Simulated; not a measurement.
# Run report: ZnS, geometry relaxation (part 2 of 2)

ZnS (F-43m, 2 atoms in the cell); DFT, HSE06, plane waves, PAW, no spin polarisation; cutoff 420 eV, 6×6×6 k-mesh, Fermi–Dirac smearing of 0.02 eV. The structure derives from an entry of the Crystallography Open Database. The geometry comes from this level: r2SCAN.

Geometry of the input (Å; fractional positions):
```
0.0000  2.6941  2.6941
2.6941  0.0000  2.6941
2.6941  2.6941  0.0000
Zn 0.2500  0.2500  0.2500
S  0.0000  0.0000  0.0000
```

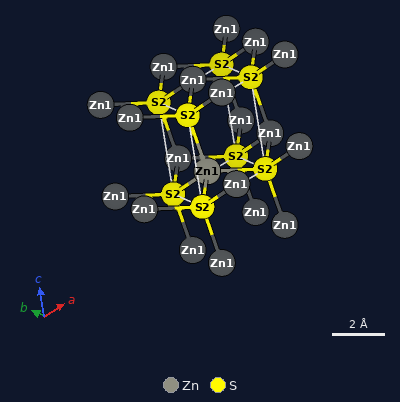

Fig. 1: The geometry at step 2 of the log (ball-and-stick view of the cell of the calculation, seen slightly off an axis; neighbours outside the cell are drawn fainter; atoms are numbered from 1 in the order of the input).

What the program printed, continued:
```
SCF iter   1: F=—  HF=-4223.401992 eV  |F-HF|=—  |Δ(HF+E_count)|=         —  Δρ=1.11e-4  dr2=2.58e-6  ethr=3.61e-7  ⟨swp⟩=3.2  Hψ=503  notcnv=0
preconditioner: auto → none  [insulator: Δε(μ)=3.281 eV  Ē_g=14.513 eV  σ=0.020 eV  W_gap=1.00  n_scr=14 (ndim 8)  ℏωp=24.9 eV  f_vac=0.031  D(μ)=0.00/eV (n_scr^D=0)]
SCF iter   2: F=—  HF=-4223.401992 eV  |F-HF|=—  |Δ(HF+E_count)|=   7.50e-7  Δρ=1.44e-5  dr2=4.76e-8  ethr=1.39e-8  ⟨swp⟩=4.0  Hψ=561  notcnv=0
SCF iter   3: F=—  HF=-4223.401992 eV  |F-HF|=—  |Δ(HF+E_count)|=   1.43e-7  Δρ=1.32e-5  dr2=3.25e-8  ethr=1.72e-10  ⟨swp⟩=4.0  Hψ=570  notcnv=0
SCF iter   4: F=—  HF=-4223.401992 eV  |F-HF|=—  |Δ(HF+E_count)|=   3.39e-9  Δρ=4.88e-6  dr2=3.73e-9  ethr=1.68e-10  ⟨swp⟩=2.2  Hψ=355  notcnv=0
SCF iter   5: F=—  HF=-4223.401992 eV  |F-HF|=—  |Δ(HF+E_count)|=   5.11e-9  Δρ=6.30e-7  dr2=2.18e-10  ethr=1.82e-11  ⟨swp⟩=3.0  Hψ=407  notcnv=0
SCF iter   6: F=-4223.401992 eV  HF=-4223.401992 eV  |F-HF|=4.91e-11  |Δ(HF+E_count)|=  4.55e-11  Δρ=4.15e-7  dr2=4.34e-11  ethr=1.16e-12  ⟨swp⟩=4.0  Hψ=498  notcnv=0
SCF 9 stopped early in 6 iterations: F = -4223.401992 eV  dr2 = 4.34e-11
hybrid outer 2: dexx = +1.969e-7 eV, tail = 9.03e-9 eV, Δε = 1.47e-3 eV (about 4.51e-5 eV left of the loop's levels)
Exchange kernel: α = 0.2500, screened, ω = 0.2079 Å⁻¹, Wigner–Seitz truncation, v(0) = 1046.3944 eV·Å³, q-mesh 6×6×6, nearest image of the exchange supercell L = 23.02 Å, pair-density grid 15×15×15, without the augmentation charges, whose exchange is taken in its separable form by FFT convolution over the k-point mesh (sized by the pseudopotential files, 24×24×24 at the most), smooth part of the exact exchange by density-matrix convolution
Frozen-core exchange: fock
SCF iter   1: F=—  HF=-4223.401992 eV  |F-HF|=—  |Δ(HF+E_count)|=         —  Δρ=1.65e-6  dr2=6.88e-10  ethr=2.51e-10  ⟨swp⟩=5.6  Hψ=576  notcnv=0
preconditioner: auto → none  [insulator: Δε(μ)=3.281 eV  Ē_g=14.511 eV  σ=0.020 eV  W_gap=1.00  n_scr=14 (ndim 8)  ℏωp=24.9 eV  f_vac=0.031  D(μ)=0.00/eV (n_scr^D=0)]
SCF iter   2: F=-4223.401992 eV  HF=-4223.401992 eV  |F-HF|=9.09e-13  |Δ(HF+E_count)|=  2.24e-10  Δρ=7.37e-8  dr2=1.68e-12  ethr=2.72e-12  ⟨swp⟩=4.0  Hψ=540  notcnv=0
SCF 10 converged in 2 iterations: F = -4223.401992 eV  dr2 = 1.68e-12
  Residual-converged pass: ⟨swp⟩=4.3  Hψ=609  notcnv=0  max |occ|·‖R‖ = 9.1e-9 eV (tolerance 1.0e-8 eV)  dr2=1.68e-12  dr2_onsite=1.42e-12  max |Δocc| = 0.0e0
hybrid outer 3: dexx = +3.598e-11 eV, tail = 7.44e-12 eV, Δε = 1.24e-5 eV (about 7.44e-7 eV left of the loop's levels)
relax step   3: F+E_penalty+E_count = -4223.40199174 eV  Δ(F+E_penalty+E_count) = -4.592e-4 eV  max|allowed force component| = 8.327e-17 eV/Å  Δτ_max = 0.0000 Å  P = +0.022 GPa  Ω = 39.917 Å³  energy of the carried Pulay correction = -5.449e-4 eV  (14 SCF iters, accepted)
Exchange kernel: α = 0.2500, screened, ω = 0.2079 Å⁻¹, Wigner–Seitz truncation, v(0) = 1046.3944 eV·Å³, q-mesh 6×6×6, nearest image of the exchange supercell L = 23.02 Å, pair-density grid 15×15×15, without the augmentation charges, whose exchange is taken in its separable form by FFT convolution over the k-point mesh (sized by the pseudopotential files, 24×24×24 at the most), smooth part of the exact exchange by density-matrix convolution
Frozen-core exchange: fock
iter 1 solved again at ethr=1.49e-9 eV; its pass at ethr=1.00e-1 eV (dr2=2.68e-7 eV) is discarded
SCF iter   1: F=—  HF=-4223.402345 eV  |F-HF|=—  |Δ(HF+E_count)|=         —  Δρ=1.68e-4  dr2=4.89e-7  ethr=1.49e-9  ⟨swp⟩=14.1  Hψ=1726  notcnv=0
preconditioner: auto → none  [insulator: Δε(μ)=3.647 eV  Ē_g=14.839 eV  σ=0.020 eV  W_gap=1.00  n_scr=14 (ndim 8)  ℏωp=24.9 eV  f_vac=0.031  D(μ)=0.00/eV (n_scr^D=0)]
SCF iter   2: F=—  HF=-4223.402496 eV  |F-HF|=—  |Δ(HF+E_count)|=   1.51e-4  Δρ=9.62e-5  dr2=5.92e-7  ethr=1.49e-9  ⟨swp⟩=4.0  Hψ=600  notcnv=0
SCF iter   3: F=—  HF=-4223.402540 eV  |F-HF|=—  |Δ(HF+E_count)|=   4.46e-5  Δρ=2.86e-5  dr2=1.23e-7  ethr=1.49e-9  ⟨swp⟩=4.0  Hψ=563  notcnv=0
iter 4 solved again at ethr=3.71e-12 eV; its pass at ethr=4.38e-10 eV (dr2=6.68e-10 eV) is discarded
SCF iter   4: F=—  HF=-4223.402544 eV  |F-HF|=—  |Δ(HF+E_count)|=   4.16e-6  Δρ=4.43e-6  dr2=2.03e-9  ethr=3.71e-12  ⟨swp⟩=2.1  Hψ=976  notcnv=0
SCF iter   5: F=—  HF=-4223.402545 eV  |F-HF|=—  |Δ(HF+E_count)|=   2.64e-7  Δρ=1.36e-6  dr2=2.27e-10  ethr=3.71e-12  ⟨swp⟩=4.9  Hψ=734  notcnv=0  defer=40
SCF iter   6: F=-4223.402544 eV  HF=-4223.402545 eV  |F-HF|=1.35e-7  |Δ(HF+E_count)|=   4.79e-9  Δρ=1.00e-6  dr2=2.87e-11  ethr=1.26e-12  ⟨swp⟩=4.8  Hψ=729  notcnv=0  defer=5
SCF 11 stopped early in 6 iterations: F = -4223.402544 eV  dr2 = 2.87e-11
hybrid outer 1: dexx = +4.113e-7 eV, tail = 7.67e-9 eV
Exchange kernel: α = 0.2500, screened, ω = 0.2079 Å⁻¹, Wigner–Seitz truncation, v(0) = 1046.3944 eV·Å³, q-mesh 6×6×6, nearest image of the exchange supercell L = 23.02 Å, pair-density grid 15×15×15, without the augmentation charges, whose exchange is taken in its separable form by FFT convolution over the k-point mesh (sized by the pseudopotential files, 24×24×24 at the most), smooth part of the exact exchange by density-matrix convolution
Frozen-core exchange: fock
SCF iter   1: F=—  HF=-4223.402545 eV  |F-HF|=—  |Δ(HF+E_count)|=         —  Δρ=1.91e-6  dr2=6.71e-10  ethr=2.13e-10  ⟨swp⟩=9.9  Hψ=769  notcnv=0
SCF iter   2: F=-4223.402545 eV  HF=-4223.402545 eV  |F-HF|=5.86e-9  |Δ(HF+E_count)|=   5.17e-9  Δρ=8.99e-7  dr2=1.73e-11  ethr=3.67e-12  ⟨swp⟩=4.0  Hψ=543  notcnv=0
SCF 12 converged in 2 iterations: F = -4223.402545 eV  dr2 = 1.73e-11
  Residual-converged pass: ⟨swp⟩=4.5  Hψ=618  notcnv=0  max |occ|·‖R‖ = 9.8e-9 eV (tolerance 1.0e-8 eV)  dr2=1.76e-11  dr2_onsite=4.61e-12  max |Δocc| = 0.0e0
hybrid outer 2: dexx = +7.985e-11 eV, tail = 4.51e-11 eV, Δε = 8.48e-5 eV (about 8.04e-6 eV left of the loop's levels)
relax step   4: F+E_penalty+E_count = -4223.40254467 eV  Δ(F+E_penalty+E_count) = -5.529e-4 eV  max|allowed force component| = 7.864e-17 eV/Å  Δτ_max = 0.0000 Å  P = +0.022 GPa  Ω = 39.917 Å³  stress off target by 2.19e-2 GPa  SCF on the basis re-selected at this cell (its energy is not comparable with the rows above)  (8 SCF iters)
```

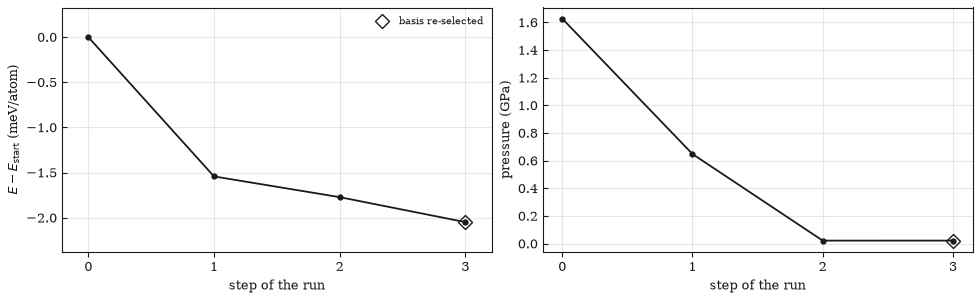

Fig. 2: Progress of the relaxation, step by step (the first geometry is step 0 here and step 1 in the log).

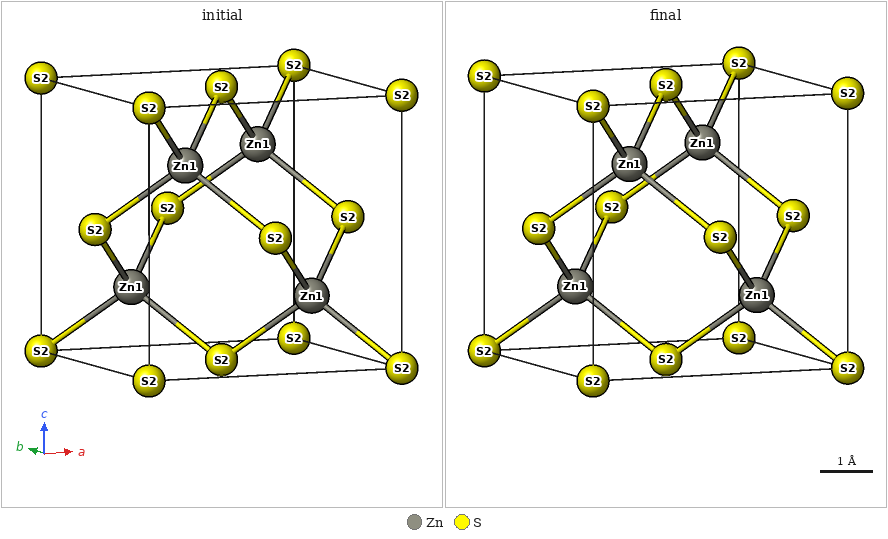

Fig. 3: Before (left) and after (right) the relaxation, at one scale (ball-and-stick view of the cell 4 times as large as that of the calculation, set on its symmetry axes, seen slightly off an axis). No atom moves by more than 0.005 Å relative to the cell. The drawn cell changes as follows: a = b = c 5.388 → 5.425 Å (+0.7 %); the volume changes by +2.1 %. Among the contacts that change: Zn1–S2 2.333 → 2.349 Å. The space group stays F-43m (No. 216). Over 2 geometry steps the energy falls by 1.8 meV per atom. All forces vanish by symmetry, so only the cell relaxes. Pressure: 1.63 GPa at the start and 0.02 GPa at the end. A last SCF at the same geometry on a re-selected plane-wave basis shifts the energy by −0.3 meV per atom. (Atoms are counted from 1 in the order of the input.)

```
basis re-selected at this cell: Δ(F+E_penalty+E_count) = -5.529e-4 eV, ΔP = +0.000 GPa vs the last step (what re-selecting the basis moved, of the pressure what is left beyond the Pulay correction that the steps carried, after the strain that the cell walked since its last selection, with what the two solves' SCF thresholds leave and, on support functions, any second-order correction that the steps lacked; it is no measure of the basis error at this ecutwfc). This SCF's stress stands 2.19e-2 GPa from its target on what of the cell is left free (relax.cell.stress_tol is 5.00e-2 GPa) and its largest allowed force component is 7.86e-17 eV/Å (relax.f_tol is 5.00e-3 eV/Å): within both
hybrid SCF converged: 2 outer / 8 inner (+0 warm-up), last move |dexx| = 7.99e-11 eV, tail = 4.51e-11 eV
Stability not checked: this state was not tested for a lower state beside it, because the functional holds exact exchange (a hybrid, or Hartree-Fock), whose exchange loop this test does not read (fock_operator; see scf.lower_state_search)
Free energy (F): -4223.402545 eV
Frozen-core exchange: fock
Harris-Foulkes:  -4223.402545 eV  (|F-HF|=5.86e-9)
Internal energy: -4223.402545 eV  (E = F + TS)
E sigma→0 (E₀):  -4223.402545 eV
Fermi energy:    6.555951 eV
--- Per-component energies (eV) ---
  E_band       = -29.104637
  E_kinetic    = 237.505690
  E_local      = -2058.653606  (includes V_loc(G=0)·N_el)
  E_nonlocal   = 647.397548
  E_hartree    = 865.482788
  E_xc         = -186.530385
  E_vxc        = -111.587137  (∫ρ·V_xc dr)
  E_exx        = -53.191027  (= α·E_x^exact, valence–valence)
  E_paw        = -2427.448008  (= ΣΔE_a)
  E_vpaw       = -368.350278  (= ΣTr[D̂ρ^β])
  E_aug_tail   = -0.000368  (compensation charges beyond the density's cutoff)
  E_ewald      = -1248.512495
  E_core_change = 0.547318  (= ΣΔE_core)
  E_smearing   = -0.000000  (= −TS)
  E_closure    = -0.000000  (closes the sum)
  Σ components = -4223.402545   (vs F -4223.402545, Δ=0.00e0)
--- Forces (eV/Å), atoms counted from 1 ---
  atom   1  Zn    -0.00000000     0.00000000     0.00000000
  atom   2  S      0.00000000    -0.00000000    -0.00000000
  max |Σ_I F_I| component: 2.78e-17 eV/Å
--- Stress (GPa, compression-positive) ---
        0.021950      -0.000000      -0.000000
       -0.000000       0.021950       0.000000
       -0.000000       0.000000       0.021950
  P = ⅓ Tr σ = 0.0219 GPa (0.219 kbar)
--- Band table (eV; the first three rows and the last of 16) ---
  k-point 0: bands = ["-9.3219", "-2.9595", "-2.9595", "-2.9595", "-2.5323", "-2.5323", "4.9046", "4.9046", "4.9046", "8.1854", "12.5967"]
  k-point 1: bands = ["-9.1084", "-2.9280", "-2.9280", "-2.9187", "-2.5341", "-2.5341", "3.1611", "4.6523", "4.6523", "9.3150", "12.5410"]
  k-point 2: bands = ["-8.6298", "-2.8751", "-2.8751", "-2.6836", "-2.5236", "-2.5236", "0.7118", "4.2101", "4.2101", "9.5741", "13.2362"]
  k-point 15: bands = ["-8.0350", "-2.8030", "-2.7179", "-2.6179", "-2.5086", "-2.1406", "0.0992", "2.1401", "2.2277", "10.8077", "11.5713"]
  guard bands above this table: 2 of the run's 13 bands. The solve was not asked for them (output.publish_guard_bands: true or output.eigenvalues: true publishes all)
--- Relaxed structure (3 steps of the walk, 3 accepted, 1 SCFs on fresh bases) ---
  F+E_penalty+E_count = -4223.40254467 eV   max|allowed force component| = 7.864e-17 eV/Å   (the final SCF, on the basis selected at the relaxed cell)
  cell:  # Å, volume = 39.9167 Å³
    - [1.73561109870506e-33, 2.7125326062833723, 2.7125326062833723]
    - [2.7125326062833723, 1.5063193572247585e-33, 2.7125326062833723]
    - [2.7125326062833723, 2.7125326062833723, 4.4074968084546856e-33]
  atoms:
    - { symbol: Zn, position: [0.25, 0.25, 0.25] }
    - { symbol: S, position: [-1.523230728524526e-34, 2.051122705403858e-34, 2.7146818731673204e-34] }
```

File rho_z.tsv:
```
# z_ang	rho[e/angstrom^3]
# format = dft-planar-average/11
# lattice	0.000000000	2.712532606	2.712532606
# lattice	2.712532606	0.000000000	2.712532606
# lattice	2.712532606	2.712532606	0.000000000
# sites	2
# site	30	1.356266303	1.356266303	1.356266303
# site	16	0.000000000	0.000000000	0.000000000
0.000000	3.872256e-1
0.142078	4.329316e-1
0.284156	5.003682e-1
0.426233	6.155765e-1
0.568311	8.182291e-1
0.710389	1.106380e0
0.852467	1.359395e0
0.994545	1.390460e0
1.136622	1.147545e0
1.278700	7.826439e-1
1.420778	4.761996e-1
1.562856	2.879977e-1
1.704934	1.878575e-1
1.847011	1.346603e-1
1.989089	1.059911e-1
2.131167	9.333102e-2
2.273245	9.228698e-2
2.415322	1.002151e-1
2.557400	1.161700e-1
2.699478	1.400260e-1
2.841556	1.714287e-1
2.983634	2.082221e-1
3.125711	2.462497e-1
3.267789	2.805012e-1
3.409867	3.080338e-1
3.551945	3.307028e-1
3.694023	3.547182e-1
```

File v_z.tsv:
```
# z_ang	v_es[eV]	v_tot[eV]
# format = dft-planar-average/11
# xc	hse06
# density_cutoff_ev	1680
# datasets	Zn=:simpson_from_first_knot:soft:fock:shift=0	S=:simpson_from_first_knot:soft:fock:shift=0
# lattice	0.000000000	2.712532606	2.712532606
# lattice	2.712532606	0.000000000	2.712532606
# lattice	2.712532606	2.712532606	0.000000000
# sites	2
# site	30	1.356266303	1.356266303	1.356266303
# site	16	0.000000000	0.000000000	0.000000000
0.000000	-2.676348e-1	-9.629152e0
0.142078	-1.325664e0	-1.094432e1
0.284156	-2.200212e0	-1.203602e1
0.426233	-2.716722e0	-1.269445e1
0.568311	-2.730122e0	-1.277497e1
0.710389	-2.205663e0	-1.223149e1
0.852467	-1.313164e0	-1.119772e1
0.994545	-3.072911e-1	-9.903851e0
1.136622	6.747950e-1	-8.495153e0
1.278700	1.687498e0	-6.940142e0
1.420778	2.808716e0	-5.170712e0
1.562856	4.029265e0	-3.242423e0
1.704934	5.314720e0	-1.259654e0
1.847011	6.611465e0	6.043300e-1
1.989089	7.782680e0	2.039534e0
2.131167	8.628611e0	2.915730e0
2.273245	9.070190e0	3.385800e0
2.415322	9.239042e0	3.540364e0
2.557400	9.189645e0	3.312841e0
2.699478	8.848852e0	2.687065e0
2.841556	8.108786e0	1.591472e0
2.983634	6.914326e0	-1.740752e-2
3.125711	5.422197e0	-1.929714e0
3.267789	3.925534e0	-3.844829e0
3.409867	2.677433e0	-5.530595e0
3.551945	1.711801e0	-6.945154e0
3.694023	7.832565e-1	-8.271995e0
```

Trajectory as extended XYZ (Å, eV, eV/Å), 4 frames, from step=1 to step=4:
```
2
Lattice="0.0000 2.6941 2.6941 2.6941 0.0000 2.6941 2.6941 2.6941 0.0000" Properties=species:S:1:pos:R:3:forces:R:3 step=1 energy=-4223.39845 pressure_GPa=1.63
Zn    1.3470    1.3470    1.3470    0.0000   0.0000   0.0000
S     0.0000    0.0000    0.0000    0.0000   0.0000   0.0000
2
Lattice="0.0000 2.7051 2.7051 2.7051 0.0000 2.7051 2.7051 2.7051 0.0000" Properties=species:S:1:pos:R:3:forces:R:3 step=2 energy=-4223.40153 pressure_GPa=0.65
Zn    1.3526    1.3526    1.3526    0.0000   0.0000   0.0000
S     0.0000    0.0000    0.0000    0.0000   0.0000   0.0000
2
Lattice="0.0000 2.7125 2.7125 2.7125 0.0000 2.7125 2.7125 2.7125 0.0000" Properties=species:S:1:pos:R:3:forces:R:3 step=3 energy=-4223.40199 pressure_GPa=0.02
Zn    1.3563    1.3563    1.3563    0.0000   0.0000   0.0000
S     0.0000    0.0000    0.0000    0.0000   0.0000   0.0000
2
Lattice="0.0000 2.7125 2.7125 2.7125 0.0000 2.7125 2.7125 2.7125 0.0000" Properties=species:S:1:pos:R:3:forces:R:3 step=4 energy=-4223.40254 pressure_GPa=0.02
Zn    1.3563    1.3563    1.3563    0.0000   0.0000   0.0000
S     0.0000    0.0000    0.0000    0.0000   0.0000   0.0000
```

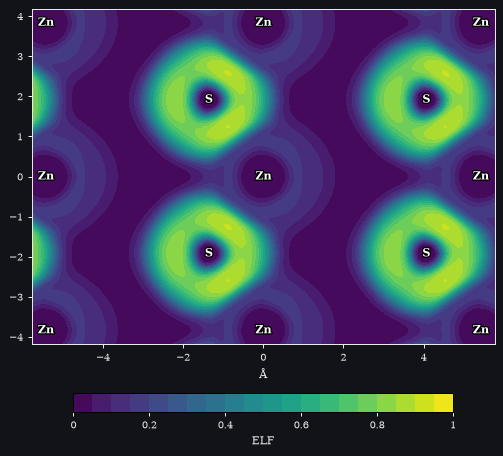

Fig. 4: ELF on the (011) plane of the conventional cell. Atoms in the plane: Zn and S. Zn–S (2.35 Å): the ELF is about 0.55 at the midpoint. The plotted fields are those of the smooth pseudo-waves, so they aren't physical inside the PAW spheres.

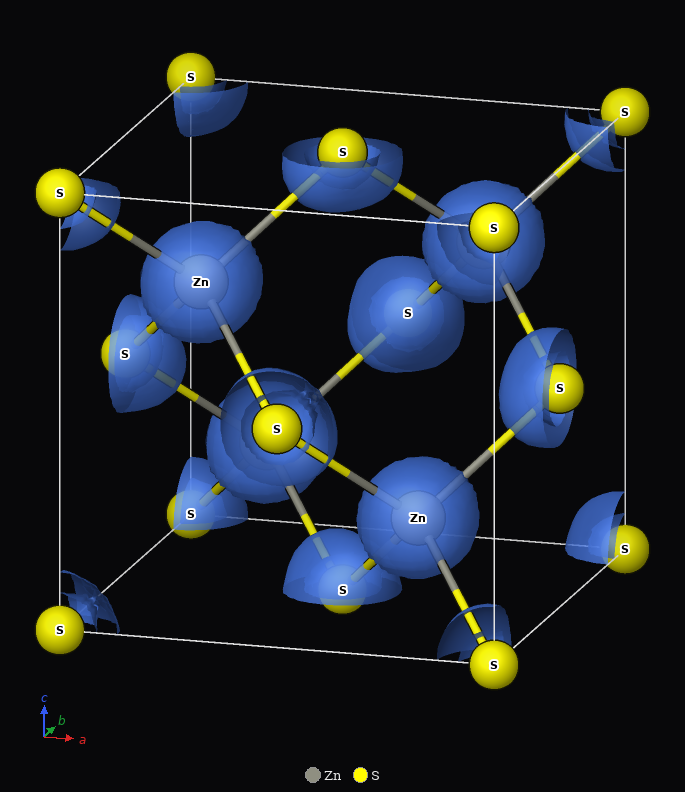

Fig. 5: Isosurface of the valence pseudo-density at 1 e/Å³ (blue), seen slightly off an axis. Sticks mark near contacts. The outline is the cell set on symmetry axes. At this value the density breaks into separate islands; it holds about 55 % of the electrons treated as valence. It is pinched off along the Zn–S (2.35 Å) contacts. On the grid the lowest density along these lines, outside the cores, is 0.46 e/Å³ (Zn–S, 2.35 Å).

Key numbers:

```csv
quantity,value
outcome,converged
space group (tolerance 0.01 Å),F-43m (216)
electrons treated,18
free energy,−4223.4025 eV
Fermi energy,6.556 eV
gap on the k-point mesh,3.28 eV
pressure,0.02 GPa
final volume,39.92 Å³
largest force (length of the vector) at the end,under 0.001 eV/Å
final cell,"a = 3.836 Å, b = 3.836 Å, c = 3.836 Å, α = 60.00°, β = 60.00°, γ = 60.00°"
hardware,"2 threads of Arm Neoverse V1, 24 GiB of memory available, shared host"
wall time,63 s (CPU time 1.9 min)
peak memory,1.1 GiB
```
